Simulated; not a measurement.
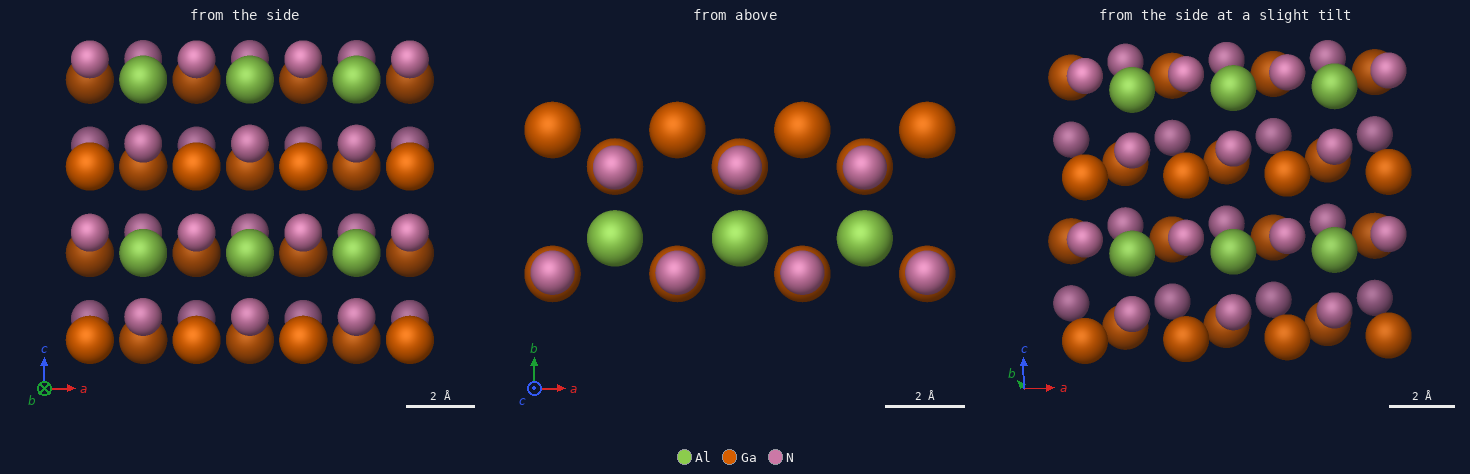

A spheres-only picture of a periodic slab, seen from the side, from above and from the side at a slight tilt. The surface normal points up in side views; the vacuum is left out. 3×1 cells are drawn in the plane, with atoms at the edges repeated.

The cell holds 2 Al, 6 Ga, 8 N.

How is each face terminated?

Answer. The top face ends in N, the bottom face in Ga. The faces differ, so the slab can carry a dipole.

What is the thickness of the slab?

Answer. About 8 Å from the lowest to the highest atom.

List the atomic planes from top to bottom.

Answer. Eight planes: N / AlGa / N / Ga / N / AlGa / N / Ga.

Origin of the cell: a structure listed in the Materials Project. The crystal was then opened or pressed together across a cut. An electronic-structure calculation with the program was run on it.

At this level of theory the run's own cell isn't at rest (forces up to 2.1 eV/Å), so its distances can differ from those at equilibrium, the more so the softer the solid.

Timing: the PBEsol single point behind this (16 atoms in its input) took 66 s of wall time on 2 threads of Arm Neoverse V2, with a peak memory of 0.87 GiB. The host was shared, and the program was a development build.
